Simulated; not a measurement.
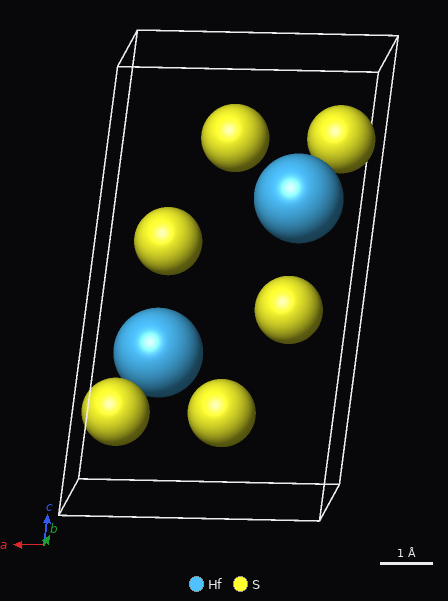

The crystal in a spheres-only representation, seen from a general direction. One conventional unit cell is framed, with atoms on its boundary repeated.

HfS₃, space group P2_1/m (No. 11), a = 5.11 Å, b = 3.60 Å, c = 9.02 Å, α = 90.00°, β = 97.35°, γ = 90.00°.

Method used: unnamed code, DFT r2SCAN, scalar-relativistic, plane waves, PAW. It ran with cutoff 500 eV, k-points about 0.22 Å⁻¹ apart, Gaussian smearing of 0.02 eV, no spin polarisation.

Question: Predict the gap.

Answer: A semiconductor at this level, with a gap of 1.45 eV.

Question: How far is the cell from zero pressure?

Answer: The computed pressure is 1.0 GPa (compressed: it would expand).

Provenance: a structure listed in the Materials Project. Earlier steps of the study, as a rule a relaxation of our own, may have changed the cell and positions, so they can lie some per cent off the listed ones. It went into a calculation with the program.

Time and hardware: the run behind this (8 atoms in its input, 3 SCF iterations) took 89 s of wall time on 2 threads of virtual AMD Turin (Zen 5), with a peak memory of 1.1 GiB. The host was shared with other jobs. The program was a development build.
